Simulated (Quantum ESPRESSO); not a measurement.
# MgRh (P1) in Quantum ESPRESSO: convergence with k mesh

Aim: find how far k mesh must go before the results for MgRh settle, at PBE. This setting moves, with any that are tied to it; all else stays.

All numbers are computed with Quantum ESPRESSO 7.5; they aren't measurements. Logs are shortened: lines on timing, memory, paths and dates and some standing lists are left out, and cuts for length are marked.

## 1. The cell of the first run

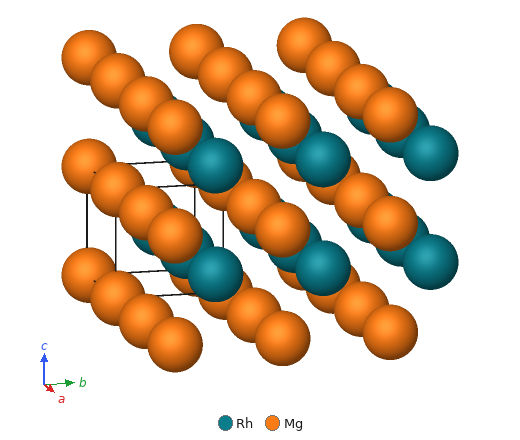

The structure, seen slightly off an axis (rhodium blue, magnesium orange).

The cell isn't the ideal one: atoms moved at random, drawn with an rms of 0.05 Å.

## 2. With k mesh 1 × 1 × 1

File pw.in:

```
&CONTROL
  calculation = 'scf'
  prefix = 'pwscf'
  outdir = './tmp'
  pseudo_dir = './pseudo'
  tprnfor = .true.
  tstress = .true.
  disk_io = 'nowf'
/
&SYSTEM
  ibrav = 0
  nat = 2
  ntyp = 2
  ecutwfc = 88
  nbnd = 21
  occupations = 'smearing'
  smearing = 'fd'
  degauss = 0.00734986
/
&ELECTRONS
  conv_thr = 4d-10
  electron_maxstep = 120
  mixing_beta = 0.5
/
ATOMIC_SPECIES
Rh   102.9055 Rh.upf
Mg    24.3050 Mg.upf
CELL_PARAMETERS angstrom
   3.0992000000    0.0000000000    0.0000000000
   0.0000000000    3.0992000000    0.0000000000
   0.0000000000    0.0000000000    3.0992000000
ATOMIC_POSITIONS crystal
Rh     0.4925980000    0.5305000000    0.5073000000
Mg     0.0088010000    0.0184040000   -0.0000710000
K_POINTS automatic
1 1 1 0 0 0
```

Potentials or basis: PseudoDojo 0.5 SR PBE stringent.

Run with:

```bash
$ OMP_NUM_THREADS=1 pw.x -in pw.in > pw.out
```

It took 1.4 s on 1 thread of AMD EPYC 7B13 (Zen 3), shared host; peak memory 0.05 GiB.

Results:

| Quantity | Value |
| --- | --- |
| Free energy | -4812.9918 eV |
| Pressure | -3.6 GPa |
| Largest force | 0.217 eV/Å |
| Band gap on the k mesh | none (metal or under the smearing width) |

## 3. With k mesh 2 × 2 × 2

Changes to pw.in since step 2:

```diff
@@ -35,2 +35,2 @@
 K_POINTS automatic
-1 1 1 0 0 0
+2 2 2 0 0 0
```

Potentials or basis: PseudoDojo 0.5 SR PBE stringent.

Run with:

```bash
$ OMP_NUM_THREADS=1 pw.x -in pw.in > pw.out
```

It took 5.3 s on 1 thread of AMD EPYC 7B13 (Zen 3), shared host; peak memory 0.06 GiB.

What came out:

```yaml
Free_energy: -4807.0527 eV
Pressure: 15.2 GPa
Largest_force: 0.399 eV/Å
Band_gap_on_the_k_mesh: none (metal or under the smearing width)
```

## 4. With k mesh 3 × 3 × 3

Changes to pw.in since step 3:

```diff
@@ -35,2 +35,2 @@
 K_POINTS automatic
-2 2 2 0 0 0
+3 3 3 0 0 0
```

Run with:

```bash
$ OMP_NUM_THREADS=1 pw.x -in pw.in > pw.out
```

Run time: 6.2 s. Hardware: 1 thread of AMD EPYC 7B13 (Zen 3), shared host; peak memory 0.06 GiB.

What came out:

```yaml
Free_energy: -4808.5667 eV
Pressure: 4.3 GPa
Largest_force: 0.405 eV/Å
Band_gap_on_the_k_mesh: none (metal or under the smearing width)
```

## 5. With k mesh 4 × 4 × 4

Changes to pw.in since step 4:

```diff
@@ -35,2 +35,2 @@
 K_POINTS automatic
-3 3 3 0 0 0
+4 4 4 0 0 0
```

Run with:

```bash
$ OMP_NUM_THREADS=1 pw.x -in pw.in > pw.out
```

It took 15 s on 1 thread of AMD EPYC 7B13 (Zen 3), shared host; peak memory 0.08 GiB.

Results:

```
Free energy            : -4808.8511 eV
Pressure               : 1.9 GPa
Largest force          : 0.396 eV/Å
Band gap on the k mesh : none (metal or under the smearing width)
```

## 6. With k mesh 5 × 5 × 5

Changes to pw.in since step 5:

```diff
@@ -35,2 +35,2 @@
 K_POINTS automatic
-4 4 4 0 0 0
+5 5 5 0 0 0
```

Potentials or basis: PseudoDojo 0.5 SR PBE stringent.

Run with:

```bash
$ OMP_NUM_THREADS=1 pw.x -in pw.in > pw.out
```

It took 26 s on 1 thread of AMD EPYC 7B13 (Zen 3), shared host; peak memory 0.1 GiB.

Results (log left out):

```yaml
Free_energy: -4808.6138 eV
Pressure: 4.3 GPa
Largest_force: 0.405 eV/Å
Band_gap_on_the_k_mesh: none (metal or under the smearing width)
```

## 7. With k mesh 6 × 6 × 6

Changes to pw.in since step 6:

```diff
@@ -35,2 +35,2 @@
 K_POINTS automatic
-5 5 5 0 0 0
+6 6 6 0 0 0
```

Run with:

```bash
$ OMP_NUM_THREADS=1 pw.x -in pw.in > pw.out
```

It took 49 s on 1 thread of AMD EPYC 7B13 (Zen 3), shared host; peak memory 0.14 GiB.

It converged, with:

| Property | Result |
| --- | --- |
| Free energy | -4808.7469 eV |
| Pressure | 2.8 GPa |
| Largest force | 0.388 eV/Å |
| Band gap on the k mesh | none (metal or under the smearing width) |

## 8. With k mesh 7 × 7 × 7

Changes to pw.in since step 7:

```diff
@@ -35,2 +35,2 @@
 K_POINTS automatic
-6 6 6 0 0 0
+7 7 7 0 0 0
```

Run with:

```bash
$ OMP_NUM_THREADS=1 pw.x -in pw.in > pw.out
```

Run time: 67 s. Hardware: 1 thread of AMD EPYC 7B13 (Zen 3), shared host; peak memory 0.2 GiB.

Results (log left out):

```yaml
Free_energy: -4808.7034 eV
Pressure: 3.3 GPa
Largest_force: 0.398 eV/Å
Band_gap_on_the_k_mesh: none (metal or under the smearing width)
```

## 9. With k mesh 8 × 8 × 8

Changes to pw.in since step 8:

```diff
@@ -35,2 +35,2 @@
 K_POINTS automatic
-7 7 7 0 0 0
+8 8 8 0 0 0
```

Potentials or basis: PseudoDojo 0.5 SR PBE stringent.

Run with:

```bash
$ OMP_NUM_THREADS=1 pw.x -in pw.in > pw.out
```

pw.out:

```text
This program is part of the open-source Quantum ESPRESSO suite
     for quantum simulation of materials; please cite
[... 6 lines left out ...]
     --------------------
     sticks:   dense  smooth     PW     G-vecs:    dense   smooth      PW
     Sum         965     965    293                22335    22335    3743

     Using Slab Decomposition

     bravais-lattice index     =            0
     lattice parameter (alat)  =       5.8566  a.u.
     unit-cell volume          =     200.8840 (a.u.)^3
     number of atoms/cell      =            2
     number of atomic types    =            2
     number of electrons       =        27.00
     number of Kohn-Sham states=           21
     kinetic-energy cutoff     =      88.0000  Ry
     charge density cutoff     =     352.0000  Ry
     scf convergence threshold =      4.0E-10
     mixing beta               =       0.5000
     number of iterations used =            8  plain     mixing
     Exchange-correlation= PBE
                           (   1   4   3   4   0   0   0)

     celldm(1)=   5.856639  celldm(2)=   0.000000  celldm(3)=   0.000000
     celldm(4)=   0.000000  celldm(5)=   0.000000  celldm(6)=   0.000000

     crystal axes: (cart. coord. in units of alat)
               a(1) = (   1.000000   0.000000   0.000000 )
               a(2) = (   0.000000   1.000000   0.000000 )
               a(3) = (   0.000000   0.000000   1.000000 )

     reciprocal axes: (cart. coord. in units 2 pi/alat)
               b(1) = (  1.000000  0.000000  0.000000 )
               b(2) = (  0.000000  1.000000  0.000000 )
               b(3) = (  0.000000  0.000000  1.000000 )

     PseudoPot. # 1 for Rh read from file:
     Rh.upf
     Pseudo is Norm-conserving + core correction, Zval = 17.0
     Generated using ONCVPSP code by D. R. Hamann
     Using radial grid of 1568 points,  6 beta functions with:
                l(1) =   0
                l(2) =   0
                l(3) =   1
                l(4) =   1
                l(5) =   2
                l(6) =   2

     PseudoPot. # 2 for Mg read from file:
     Mg.upf
     Pseudo is Norm-conserving, Zval = 10.0
     Generated using ONCVPSP code by D. R. Hamann
     Using radial grid of 1510 points,  4 beta functions with:
                l(1) =   0
                l(2) =   0
                l(3) =   1
                l(4) =   1

     atomic species   valence    mass     pseudopotential
     Rh               17.00   102.90550     Rh( 1.00)
     Mg               10.00    24.30500     Mg( 1.00)

     No symmetry found

   Cartesian axes

     site n.     atom                  positions (alat units)
         1        Rh     tau(   1) = (   0.4925980   0.5305000   0.5073000  )
         2        Mg     tau(   2) = (   0.0088010   0.0184040  -0.0000710  )

     number of k points=   260  Fermi-Dirac smearing, width (Ry)=  0.0073

     Number of k-points >= 100: set verbosity='high' to print them.

     Dense  grid:    22335 G-vectors     FFT dimensions: (  36,  36,  36)

     Initial potential from superposition of free atoms

     starting charge      26.9986, renormalised to      27.0000
     Starting wfcs are   15 randomized atomic wfcs +    6 random wfcs

     Self-consistent Calculation

     iteration #  1     ecut=    88.00 Ry     beta= 0.50
     Davidson diagonalization with overlap
     ethr =  1.00E-02,  avg # of iterations =  4.3

     Threshold (ethr) on eigenvalues was too large:
     Diagonalizing with lowered threshold

     Davidson diagonalization with overlap
     ethr =  3.07E-04,  avg # of iterations =  1.8

     total energy              =    -353.40326753 Ry
     estimated scf accuracy    <       0.08374753 Ry

     iteration #  2     ecut=    88.00 Ry     beta= 0.50
     Davidson diagonalization with overlap
     ethr =  3.10E-04,  avg # of iterations =  2.1

     total energy              =    -353.41601169 Ry
     estimated scf accuracy    <       0.10172018 Ry

     iteration #  3     ecut=    88.00 Ry     beta= 0.50
     Davidson diagonalization with overlap
     ethr =  3.10E-04,  avg # of iterations =  1.8

     total energy              =    -353.43314389 Ry
     estimated scf accuracy    <       0.00226520 Ry

     iteration #  4     ecut=    88.00 Ry     beta= 0.50
     Davidson diagonalization with overlap
     ethr =  8.39E-06,  avg # of iterations =  2.9

     total energy              =    -353.43327768 Ry
     estimated scf accuracy    <       0.00004209 Ry

     iteration #  5     ecut=    88.00 Ry     beta= 0.50
     Davidson diagonalization with overlap
     ethr =  1.56E-07,  avg # of iterations =  2.2

     total energy              =    -353.43328353 Ry
     estimated scf accuracy    <       0.00000112 Ry

     iteration #  6     ecut=    88.00 Ry     beta= 0.50
     Davidson diagonalization with overlap
     ethr =  4.16E-09,  avg # of iterations =  2.0

     total energy              =    -353.43328373 Ry
     estimated scf accuracy    <       0.00000005 Ry

     iteration #  7     ecut=    88.00 Ry     beta= 0.50
     Davidson diagonalization with overlap
     ethr =  2.01E-10,  avg # of iterations =  2.0

     total energy              =    -353.43328374 Ry
     estimated scf accuracy    <          1.4E-09 Ry

     iteration #  8     ecut=    88.00 Ry     beta= 0.50
     Davidson diagonalization with overlap
     ethr =  5.32E-12,  avg # of iterations =  2.1

     End of self-consistent calculation

     Number of k-points >= 100: set verbosity='high' to print the bands.

     the Fermi energy is    13.9839 ev

!    total energy              =    -353.43328374 Ry
     estimated scf accuracy    <          7.3E-11 Ry
     smearing contrib. (-TS)   =      -0.00399353 Ry
     internal energy E=F+TS    =    -353.42929021 Ry

     The total energy is F=E-TS. E is the sum of the following terms:
     one-electron contribution =    -147.39536639 Ry
     hartree contribution      =      82.79755826 Ry
     xc contribution           =     -53.87814374 Ry
     ewald contribution        =    -234.95333833 Ry

     convergence has been achieved in   8 iterations

     Forces acting on atoms (cartesian axes, Ry/au):

     atom    1 type  1   force =     0.01153198   -0.00866190   -0.00522810
     atom    2 type  2   force =    -0.01153198    0.00866190    0.00522810

     Total force =     0.021696     Total SCF correction =     0.000018

     Computing stress (Cartesian axis) and pressure

          total   stress  (Ry/bohr**3)                   (kbar)     P=       33.80
   0.00022576  -0.00001175  -0.00000721           33.21       -1.73       -1.06
  -0.00001175   0.00023000   0.00000540           -1.73       33.83        0.79
  -0.00000721   0.00000540   0.00023361           -1.06        0.79       34.37

=------------------------------------------------------------------------------=
   JOB DONE.
=------------------------------------------------------------------------------=
```

Wall time 1.8 min (1 thread of AMD EPYC 7B13 (Zen 3), shared host); peak memory 0.28 GiB.

What came out:

```
Free energy            : -4808.7048 eV
Pressure               : 3.4 GPa
Largest force          : 0.394 eV/Å
Band gap on the k mesh : none (metal or under the smearing width)
```

## 10. Summary

```tsv
k mesh	energy less the tightest run, at zero smearing (meV/atom)	pressure (GPa)	largest force (eV/Å)	SCF cycles	CPU time (s)	peak memory (GiB)
1 × 1 × 1	-2089.48	-3.60	0.217	10	1.4	0.05
2 × 2 × 2	859.43	15.17	0.399	14	5.3	0.06
3 × 3 × 3	70.65	4.34	0.405	8	6.1	0.06
4 × 4 × 4	-83.33	1.88	0.396	8	15	0.08
5 × 5 × 5	52.37	4.33	0.405	8	26	0.1
6 × 6 × 6	-25.76	2.82	0.388	9	49	0.14
7 × 7 × 7	-1.11	3.29	0.398	8	67	0.2
8 × 8 × 8	0.00	3.38	0.394	8	110	0.28
```

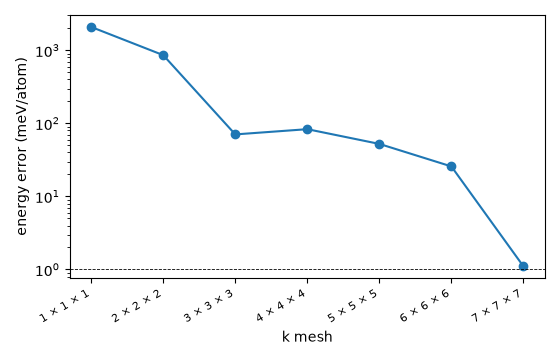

Size of the energy error against the tightest run, which is left out; errors under 0.01 meV/atom are drawn at 0.01, and the dashed line marks 1 meV/atom.

Against the tightest run, the pressure stays within 0.1 GPa from 7 × 7 × 7 on; the largest force stays within 0.005 eV/Å from 7 × 7 × 7 on. Not settled before the last step: the energy (to 1 meV/atom). Meshes of other sizes hit other points, so gaps and Fermi surfaces needn't settle smoothly. The tightest run that finished is the yardstick and may itself not be fully converged.
